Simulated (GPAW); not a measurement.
# TaRu (Pm-3m) in GPAW: notebook

One crystal, TaRu, is run at these levels: PBEsol, LDA; tasks: band structure, equation of state.

Everything below comes from runs of GPAW 26.7.0. Logs are shortened: lines on timing, memory, paths and dates and some standing lists are left out, and cuts for length are marked. The log counts tension as positive stress, the text compression.

## Step 1: The structure

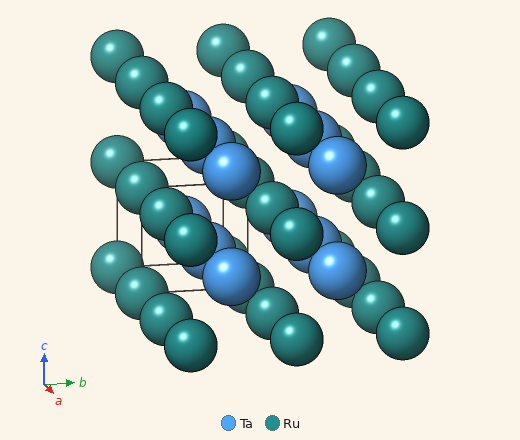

The structure, seen slightly off an axis (tantalum blue, ruthenium teal).

## Step 2: Band structure, PBEsol

Input file run.py:

```python
from ase import Atoms
from ase.dft.bandgap import bandgap
from ase.io import write
from ase.units import GPa
from gpaw import GPAW, PW, setup_paths

setup_paths.insert(0, '.')

atoms = Atoms(['Ta', 'Ru'],
              cell=[[3.187, 0.0, 0.0],
                    [0.0, 3.187, 0.0],
                    [0.0, 0.0, 3.187]],
              scaled_positions=[[0.5, 0.5, 0.5],
                                [0.0, 0.0, 0.0]],
              pbc=True)

calc = GPAW(mode=PW(600),
            xc='PBEsol',
            kpts={'size': (8, 8, 8), 'gamma': True},
            occupations={'name': 'fermi-dirac', 'width': 0.05},
            nbands=28,
            convergence={'density': 1e-05, 'energy': 1e-05},
            maxiter=150,
            txt='gpaw.txt')
atoms.calc = calc
energy = atoms.get_potential_energy()
forces = atoms.get_forces()
stress = atoms.get_stress()
calc.write('gs.gpw')
write('result.traj', atoms)
print(f'Energy: {energy:.6f} eV')
print('Forces (eV/A):')
print(forces.round(4))
print('Stress (GPa):', (stress / GPa).round(3))
print('Fermi level:', round(calc.get_fermi_level(), 4), 'eV')
print(f'Gap: {bandgap(calc)[0]:.4f} eV, direct: {bandgap(calc, direct=True)[0]:.4f} eV')

path = atoms.cell.bandpath('GXMGRX,MR', npoints=60, eps=1e-4)
bs_calc = calc.fixed_density(kpts=path, symmetry='off', nbands=40,
                             convergence={'bands': 'CBM+6.0', 'eigenstates': 1e-6}, txt='bands.txt')
bs = bs_calc.band_structure()
bs.write('bs.json')
print(f'Gap on the path: {bandgap(bs_calc)[0]:.4f} eV')
```

Potentials or basis: PAW data sets generated in the run's folder for this functional, pw.

Started as:

```
$ gpaw-setup -f PBEsol Ru Ta
$ OMP_NUM_THREADS=1 python run.py
```

gpaw.txt:

```text
__  _  _
 | _ |_)|_||  |
 |__||  | ||/\| - 26.7.0

Input parameters:
  mode=PW(ecut=600.0),
  convergence={'density': 1e-05, 'energy': 1e-05},
  kpts=MonkhorstPack(size=(8, 8, 8), gamma=True),
  maxiter=150,
  nbands=28,
  occupations=Occupations(name='fermi-dirac', width=0.05),
  xc=XC(name='PBEsol')

Diagonalizing LCAO Hamiltonian
Converting LCAO to pw mode
   .-------.
  /|       |
 * |       |
 | |  Ta   |
 | .-------.
 |/       /
 Ru------*

Atoms  # Å, Bohr magnetons
|   | symbol |        x |        y |        z |    initial magnetic moments |
|---|--------|----------|----------|----------|-----------------------------|
| 0 |     Ta | 1.593500 | 1.593500 | 1.593500 | ( 0.0000,  0.0000,  0.0000) |
| 1 |     Ru | 0.000000 | 0.000000 | 0.000000 | ( 0.0000,  0.0000,  0.0000) |

Unit cell  # Å
| periodic |        x |        y |        z |  lengths |    angles |
|----------|----------|----------|----------|----------|-----------|
|      yes | 3.187000 | 0.000000 | 0.000000 | 3.187000 | 90.000000 |
|      yes | 0.000000 | 3.187000 | 0.000000 | 3.187000 | 90.000000 |
|      yes | 0.000000 | 0.000000 | 3.187000 | 3.187000 | 90.000000 |

Number of symmetries: 48
Symmetry operations  # r_c * U_cc + t_c -> r_c
|    | kind |            matrix            |
|----|------|------------------------------|
|  0 |  E   |  1, 0, 0,  0, 1, 0,  0, 0, 1 |
|  1 |  σ   |  1, 0, 0,  0, 1, 0,  0, 0,-1 |
|  2 |  σ   |  1, 0, 0,  0, 0, 1,  0, 1, 0 |
|  3 |  C4  |  1, 0, 0,  0, 0, 1,  0,-1, 0 |
|  4 |  C4  |  1, 0, 0,  0, 0,-1,  0, 1, 0 |
|  5 |  σ   |  1, 0, 0,  0, 0,-1,  0,-1, 0 |
|  6 |  σ   |  1, 0, 0,  0,-1, 0,  0, 0, 1 |
|  7 |  C2  |  1, 0, 0,  0,-1, 0,  0, 0,-1 |
|  8 |  σ   |  0, 1, 0,  1, 0, 0,  0, 0, 1 |
|  9 |  C2  |  0, 1, 0,  1, 0, 0,  0, 0,-1 |
| 10 |  C3  |  0, 1, 0,  0, 0, 1,  1, 0, 0 |
| 11 |  S6  |  0, 1, 0,  0, 0, 1, -1, 0, 0 |
| 12 |  S6  |  0, 1, 0,  0, 0,-1,  1, 0, 0 |
| 13 |  C3  |  0, 1, 0,  0, 0,-1, -1, 0, 0 |
| 14 |  C4  |  0, 1, 0, -1, 0, 0,  0, 0, 1 |
| 15 |  S4  |  0, 1, 0, -1, 0, 0,  0, 0,-1 |
| 16 |  C3  |  0, 0, 1,  1, 0, 0,  0, 1, 0 |
| 17 |  S6  |  0, 0, 1,  1, 0, 0,  0,-1, 0 |
| 18 |  σ   |  0, 0, 1,  0, 1, 0,  1, 0, 0 |
| 19 |  C4  |  0, 0, 1,  0, 1, 0, -1, 0, 0 |
| 20 |  C2  |  0, 0, 1,  0,-1, 0,  1, 0, 0 |
| 21 |  S4  |  0, 0, 1,  0,-1, 0, -1, 0, 0 |
| 22 |  S6  |  0, 0, 1, -1, 0, 0,  0, 1, 0 |
| 23 |  C3  |  0, 0, 1, -1, 0, 0,  0,-1, 0 |
| 24 |  S6  |  0, 0,-1,  1, 0, 0,  0, 1, 0 |
| 25 |  C3  |  0, 0,-1,  1, 0, 0,  0,-1, 0 |
| 26 |  C4  |  0, 0,-1,  0, 1, 0,  1, 0, 0 |
| 27 |  σ   |  0, 0,-1,  0, 1, 0, -1, 0, 0 |
| 28 |  S4  |  0, 0,-1,  0,-1, 0,  1, 0, 0 |
| 29 |  C2  |  0, 0,-1,  0,-1, 0, -1, 0, 0 |
| 30 |  C3  |  0, 0,-1, -1, 0, 0,  0, 1, 0 |
| 31 |  S6  |  0, 0,-1, -1, 0, 0,  0,-1, 0 |
| 32 |  C4  |  0,-1, 0,  1, 0, 0,  0, 0, 1 |
| 33 |  S4  |  0,-1, 0,  1, 0, 0,  0, 0,-1 |
| 34 |  S6  |  0,-1, 0,  0, 0, 1,  1, 0, 0 |
| 35 |  C3  |  0,-1, 0,  0, 0, 1, -1, 0, 0 |
| 36 |  C3  |  0,-1, 0,  0, 0,-1,  1, 0, 0 |
| 37 |  S6  |  0,-1, 0,  0, 0,-1, -1, 0, 0 |
| 38 |  σ   |  0,-1, 0, -1, 0, 0,  0, 0, 1 |
| 39 |  C2  |  0,-1, 0, -1, 0, 0,  0, 0,-1 |
| 40 |  σ   | -1, 0, 0,  0, 1, 0,  0, 0, 1 |
| 41 |  C2  | -1, 0, 0,  0, 1, 0,  0, 0,-1 |
| 42 |  C2  | -1, 0, 0,  0, 0, 1,  0, 1, 0 |
| 43 |  S4  | -1, 0, 0,  0, 0, 1,  0,-1, 0 |
| 44 |  S4  | -1, 0, 0,  0, 0,-1,  0, 1, 0 |
| 45 |  C2  | -1, 0, 0,  0, 0,-1,  0,-1, 0 |
| 46 |  C2  | -1, 0, 0,  0,-1, 0,  0, 0, 1 |
| 47 |  i   | -1, 0, 0,  0,-1, 0,  0, 0,-1 |

BZ-sampling:
  Number of BZ points: 512
  Number of IBZ points: 35

  Monkhorst-Pack size: [8, 8, 8]
  Monkhorst-Pack shift: [0.0625, 0.0625, 0.0625]

K-points  # in reciprocal-cell coordinates
|     |                                coordinates |     weight |
|-----|--------------------------------------------|------------|
|   0 | (  0.00000000,   0.00000000,   0.00000000) | 0.00195312 |
|   1 | (  0.12500000,   0.00000000,   0.00000000) | 0.01171875 |
|   2 | (  0.12500000,   0.12500000,   0.00000000) | 0.02343750 |
|   3 | (  0.12500000,   0.12500000,   0.12500000) | 0.01562500 |
|   4 | (  0.25000000,   0.00000000,   0.00000000) | 0.01171875 |
|   5 | (  0.25000000,   0.12500000,   0.00000000) | 0.04687500 |
|   6 | (  0.25000000,   0.12500000,   0.12500000) | 0.04687500 |
|   7 | (  0.25000000,   0.25000000,   0.00000000) | 0.02343750 |
|   8 | (  0.25000000,   0.25000000,   0.12500000) | 0.04687500 |
|   9 | (  0.25000000,   0.25000000,   0.25000000) | 0.01562500 |
| ... |                                            |            |
|  34 | (  0.50000000,   0.50000000,   0.50000000) | 0.00195312 |

Plane wave coefficients: 1108
Cutoff: 600.0 eV

Spin-components: 1 (collinear spins)
Bands:           28
Projectors:      12
Spin-degeneracy: 2
Datatype:        complex128

Parallelization:
  kpt:    1
  domain: 1
  band:   1

Density:
  Valence electrons: 29.0
  Components: 1
  Grid points: [20 20 20]
  Charge: 0.0  # |e|

Potential:
  Grid points: [20 20 20]

species:
  Ta:
    name:    Tantalum
    Z:       73.0
    valence: 13
    core:    60
    charge:  0.0  # [|e|]
    compensation charges:
      type: gauss
      rc: 0.42  # [Å]
      lmax: 2
    cutoffs:
      filter: 2.36  # [Å]
      core: 3.45  # [Å]
    projectors
    | kind |    occ | energy [eV] | rcut [Å] |
    |------|--------|-------------|----------|
    |   5s |  2.000 |     -72.818 |    1.365 |
    |   6s |  2.000 |      -5.457 |    1.365 |
    |   5p |  6.000 |     -39.444 |    1.349 |
    |   6p |  0.000 |      -1.369 |    1.349 |
    |   5d |  3.000 |      -3.632 |    1.307 |
    |    d |        |      23.579 |    1.307 |

    Using partial waves for Ta as LCAO basis

  Ru:
    name:    Ruthenium
    Z:       44.0
    valence: 16
    core:    28
    charge:  0.0  # [|e|]
    compensation charges:
      type: gauss
      rc: 0.39  # [Å]
      lmax: 2
    cutoffs:
      filter: 2.16  # [Å]
      core: 1.30  # [Å]
    projectors
    | kind |    occ | energy [eV] | rcut [Å] |
    |------|--------|-------------|----------|
    |   4s |  2.000 |     -76.260 |    1.281 |
    |   5s |  1.000 |      -4.265 |    1.281 |
    |   4p |  6.000 |     -46.387 |    1.286 |
    |   5p |  0.000 |      -0.866 |    1.286 |
    |   4d |  7.000 |      -5.218 |    1.254 |
    |    d |        |      21.994 |    1.254 |

    Using partial waves for Ru as LCAO basis

Reference energy: -547228.179055  # eV

eigensolver:
  PPCG
  Converge bands: occupied
  niter=2

density mixing:
  MSR1-Mixer
  Pratt-step length: 0.05
  Maximum mixing coefficient: 0.75
  Old densities: 10
  SVD Regularization: 0.005
  Good broyden scale: 1.0
  Trust region scale: 1.0
  Backstep threshold: 4.0
  History deletion threshold: 6.0
  Fourier metric: weight=20.0, sigma=0.015

occupation numbers:
  Fermi-Dirac:
    width: 0.0500  # eV

poisson solver:
  ecut: 4800.0  # eV

xc functional:
  name: PBEsol with 2 nearest neighbor stencil

convergence criteria:
- Maximum integral of absolute [dens]ity change: 1e-05 electrons / valence electron
- Maximum [total energy] change in last 3 cyles: 1e-05 eV / valence electron
- Maximum integral of absolute [eigenst]ate change: 4e-08 eV^2 / valence electron
maximum number of iterations: 150

SCF iterations
|iter     | |      energy | eigst |  dens |
|---------|-|-------------|-------|-------|
|iter:   1| |  -22.816490 | +0.11 |       |
|iter:   2| |  -22.280043 | -2.63 | -1.06 |
|iter:   3| |  -21.648627 | -2.21 | -1.15 |
|iter:   4| |  -21.458411 | -2.34 | -1.44 |
|iter:   5| |  -21.447127 | -3.49 | -1.86 |
|iter:   6| |  -21.447920 | -4.17 | -2.29 |
|iter:   7| |  -21.447820 | -5.77 | -2.93 |
|iter:   8| |  -21.447820c| -7.82c| -3.91 |
|iter:   9| |  -21.447822c| -7.90c| -4.32 |
|iter:  10| |  -21.447822c| -8.99c| -5.20c|

Converged in 10 steps
Energy contributions relative to reference atoms: (reference = -547228.179055)

Energy contributions:
  Kinetic:          -3.974593
  Coulomb:          -1.942615
  Zero:             -0.402266
  External:          0.000000
  Xc:              -15.114799
  Entropy:          -0.027096
  Spinorbit:         0.000000
  ----------------------------
  Free energy:     -21.461370
  Extrapolated:    -21.447822

dipole moment: (-11.153263, -11.153263, -11.153263)  # |e|*Ang

Fermi level: 12.889
Eigenvalues  # (at kpt = [0.000, 0.000, 0.000])
| band index |      eig [eV] | occ [0-2] |
|------------|---------------|-----------|
|          0 |       -60.155 |     2.000 |
|        ... |               |           |
|          6 |       -22.153 |     2.000 |
|          7 |       -22.153 |     2.000 |
|          8 |         4.142 |     2.000 |
|          9 |         7.117 |     2.000 |
|         10 |         7.117 |     2.000 |
|         11 |        10.591 |     2.000 |
[... 8 lines left out ...]
|         20 |        20.839 |     0.000 |
|         21 |        20.839 |     0.000 |
|        ... |               |           |
|         27 |        32.460 |     0.000 |

No gap
No difference between direct/indirect transitions

Forces  # eV/Ang
|        x |        y |        z |
|----------|----------|----------|
|  0.00000 | -0.00000 |  0.00000 |  # Ta   0
| -0.00000 |  0.00000 | -0.00000 |  # Ru   1

Stress tensor  # eV/Ang^3
|        x |        y |        z |
|----------|----------|----------|
| 0.065936 | 0.000000 | 0.000000 |
| 0.000000 | 0.065936 | 0.000000 |
| 0.000000 | 0.000000 | 0.065936 |

# Writing to gs.gpw (mode='')
```

Run time: 34 s. Hardware: 1 thread of Arm Neoverse V2, shared host; peak memory 0.24 GiB.

What came out:

* Free energy: -21.4614 eV
* Pressure: -10.6 GPa
* Band gap along the path: none (metal or under the smearing width)

Levels at the corners of the path, in eV from the Fermi level:
| point | band 11 | band 12 | band 13 | band 14 | band 15 | band 16 | band 17 | band 18 |
| --- | --- | --- | --- | --- | --- | --- | --- | --- |
| Γ | -5.77 | -2.30 | -2.30 | -2.30 | 0.97 | 0.97 | 3.97 | 3.97 |
| X | -3.78 | -2.32 | -2.30 | -2.30 | -1.33 | -0.03 | -0.03 | 0.78 |
| M | -3.96 | -3.96 | -0.36 | 0.08 | 0.51 | 0.51 | 1.59 | 3.98 |
| Γ | -5.77 | -2.30 | -2.30 | -2.30 | 0.97 | 0.97 | 3.97 | 3.97 |
| R | -3.67 | -2.90 | -2.90 | -2.90 | -0.28 | -0.28 | 4.16 | 4.16 |
| X | -3.78 | -2.32 | -2.30 | -2.30 | -1.33 | -0.03 | -0.03 | 0.78 |
| M | -3.96 | -3.96 | -0.36 | 0.08 | 0.51 | 0.51 | 1.59 | 3.98 |
| R | -3.67 | -2.90 | -2.90 | -2.90 | -0.28 | -0.28 | 4.16 | 4.16 |

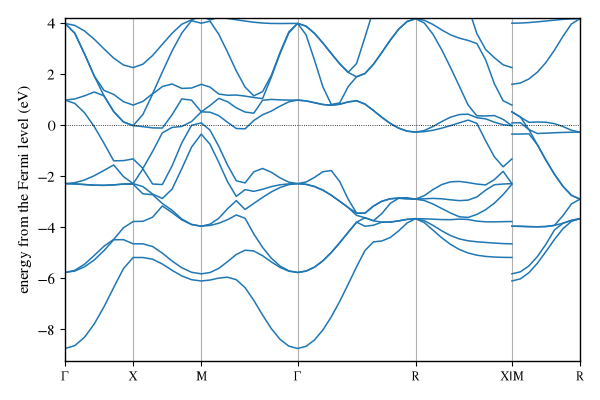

Bands along the path. Deeper bands lie below the picture.

Caveat: spin-orbit coupling is left out, which moves the levels of the heavy elements.

(Continued in part 2 of 3.)
